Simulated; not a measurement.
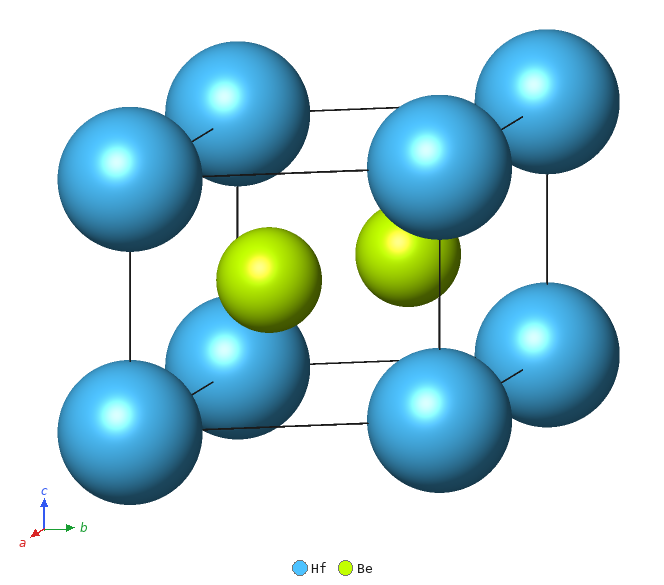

Crystal structure, spheres-only style, seen slightly off an axis. The lines enclose the conventional unit cell; boundary atoms appear with their images.

The box has a = 3.79 Å, b = 3.79 Å, c = 3.13 Å, α = 90.00°, β = 90.00°, γ = 120.00°.

**Find the formula by counting the atoms in the cell.**

HfBe$_{2}$. The cell holds 1 Hf, 2 Be, counting shared atoms by their share.

**Space group?**

P6/mmm (No. 191), with Hf on 1a and Be on 2d.

**Which known structure type is this?**

AlB₂ type.

Provenance: a structure listed in the Materials Project. The cell was then strained or its atoms displaced on purpose. It was set up as input for a calculation with the program.

Cost: the LDA single point behind this (3 atoms in its input) was stopped at its time limit after 7.8 s of wall time on one thread (processor not recorded). The program was a development build.
